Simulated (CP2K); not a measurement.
# Energy of InTe along an even scaling of the cell

System: InTe (Fm-3m, 2 atoms in the cell).
Method: Kohn-Sham DFT of a periodic cell, LDA, GTH-PADE with UZH-TZVP basis, no spin polarisation (CP2K 2026.2).

The 6 runs differ only in the geometry, by an even scaling of the cell at fixed fractional positions. The structure derives from an entry of the Crystallography Open Database.

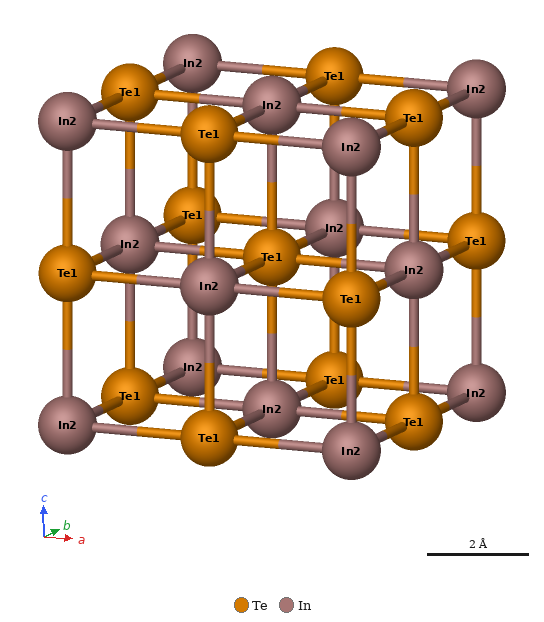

Figure 1. The structure of run 4 (ball-and-stick view of the cell 4 times as large as that of the calculation, set on its symmetry axes, seen slightly off an axis; atoms are numbered from 1 in the order of the input).

### Input of run 4
```
&GLOBAL
  PROJECT inte_eos
  RUN_TYPE ENERGY_FORCE
  PRINT_LEVEL LOW
&END GLOBAL
&FORCE_EVAL
  METHOD QS
  STRESS_TENSOR ANALYTICAL
  &DFT
    BASIS_SET_FILE_NAME BASIS_MOLOPT_UZH
    POTENTIAL_FILE_NAME GTH_POTENTIALS
    WFN_RESTART_FILE_NAME previous-RESTART.kp
    &MGRID
      CUTOFF 450
      REL_CUTOFF 60
      NGRIDS 5
    &END MGRID
    &QS
      METHOD GPW
      EPS_DEFAULT 1.0E-9
    &END QS
    &KPOINTS
      SCHEME MONKHORST-PACK 8 8 8
      GAMMA_CENTERED T
      SYMMETRY T
      SYMMETRY_BACKEND SPGLIB
    &END KPOINTS
    &SCF
      SCF_GUESS RESTART
      EPS_SCF 1.0E-6
      MAX_SCF 100
      ADDED_MOS 10
      CHOLESKY OFF
      EPS_EIGVAL 1.0E-7
      &DIAGONALIZATION ON
        ALGORITHM STANDARD
      &END DIAGONALIZATION
      &MIXING ON
        METHOD BROYDEN_MIXING
        ALPHA 0.4
        BETA 1.5
        NBUFFER 8
      &END MIXING
      &SMEAR ON
        METHOD FERMI_DIRAC
        ELECTRONIC_TEMPERATURE [K] 1160.452
      &END SMEAR
    &END SCF
    &XC
      &XC_FUNCTIONAL
        &LDA_X
        &END LDA_X
        &LDA_C_PW
        &END LDA_C_PW
      &END XC_FUNCTIONAL
    &END XC
    &PRINT
      &KPOINTS ON
      &END KPOINTS
      &MULLIKEN ON
      &END MULLIKEN
      &MO ON
        ENERGIES T
        OCCUPATION_NUMBERS T
        &EACH
          QS_SCF 0
        &END EACH
        ADD_LAST NUMERIC
      &END MO
    &END PRINT
  &END DFT
  &SUBSYS
    &CELL
      A 4.3846248232 0.0000000000 0.0000000000
      B 2.1923124116 3.7971964830 0.0000000000
      C 2.1923124116 1.2657321610 3.5800311768
      PERIODIC XYZ
    &END CELL
    &COORD
      SCALED
      Te  0.5000000000 0.5000000000 0.5000000000
      In  0.0000000000 0.0000000000 0.0000000000
    &END COORD
    &KIND Te
      BASIS_SET TZVP-MOLOPT-PBE-GTH-q6
      POTENTIAL GTH-PADE-q6
    &END KIND
    &KIND In
      BASIS_SET TZVP-MOLOPT-PBE-GTH-q13
      POTENTIAL GTH-PADE-q13
    &END KIND
    &PRINT
      &ATOMIC_COORDINATES ON
      &END ATOMIC_COORDINATES
      &CELL ON
      &END CELL
    &END PRINT
  &END SUBSYS
  &PRINT
    &FORCES ON
    &END FORCES
    &STRESS_TENSOR ON
    &END STRESS_TENSOR
  &END PRINT
&END FORCE_EVAL
```

Command:
```bash
OMP_NUM_THREADS=1 cp2k.psmp -i inte_eos.inp -o inte_eos.out
```

Lattice vectors (Å) and fractional positions of run 4:
```
   4.384625    0.000000    0.000000
   2.192312    3.797196    0.000000
   2.192312    1.265732    3.580031
Te  0.500000  0.500000  0.500000
In  0.000000  0.000000  0.000000
```

Run 3 differs from it as follows:
```diff
-      A 4.3846248232 0.0000000000 0.0000000000
-      B 2.1923124116 3.7971964830 0.0000000000
-      C 2.1923124116 1.2657321610 3.5800311768
+      A 4.3265434834 0.0000000000 0.0000000000
+      B 2.1632717417 3.7468965672 0.0000000000
+      C 2.1632717417 1.2489655224 3.5326079614
```

### Results, with one run withheld

| run | volume per atom (Å³) | free energy per atom, from the lowest run given (meV) | pressure (GPa) |
| --- | --- | --- | --- |
| 1 | 27.465 | 6.44 | 2.42 |
| 2 | 28.049 | 0.00 | 1.14 |
| 3 | 28.634 | ? | ? |
| 4 | 29.802 | 5.07 | −1.88 |
| 5 | 30.387 | 13.37 | −2.66 |
| 6 | 30.971 | 24.36 | −3.35 |

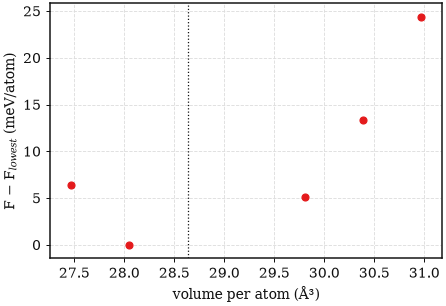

Figure 2. Free energy per atom of the runs given; the dotted line marks run 3.

Fit the runs given and predict run 3.

A cubic polynomial in V^(−2/3) (the Birch–Murnaghan form), fitted to the 5 runs given, misses them by at most 0.01 meV per atom. With x = V^(−2/3) − 0.10526 Å⁻², it reads F = 0.21472 − 2857.3 x + 8.963e+05 x² + 4.5148e+06 x³ (meV per atom). At run 3 it gives −2.04 meV per atom, and the run itself gives −2.05. The slope of the fit gives a pressure −dF/dV of 0.01 GPa there, and the run prints 0.01 GPa. The fit has its minimum at 28.637 Å³ per atom, where V d²F/dV² gives 52.1 GPa: the bulk modulus at this level, since symmetry fixes the shape and the positions.

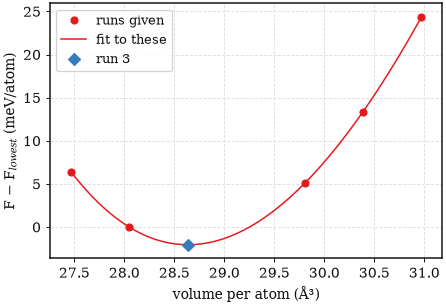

Figure 3. The fit and the withheld run.

### Some lines of the output (run 3)
```
[...]
 CELL| Volume [angstrom^3]:                                            57.267500
 CELL_REF| Volume [angstrom^3]:                                        57.267500
                        Smear method:                                FERMI_DIRAC
  Step     Update method      Time    Convergence         Total energy    Change
  Fermi energy:                                                 0.21697688056548
  Total energy:                                               -64.64179269502227
  Total energy (extrapolated to T->0):                        -64.64118347956391
 MO| E(Fermi):            0.216977 a.u.          5.904241 eV
```

Time and hardware: 6 timed runs behind this (LDA single point; inputs of 2 atoms) needed 47 to 50 s of wall time each (median 49 s), on one thread of Arm Neoverse V1. The hosts were shared with other jobs, which can slow a run.
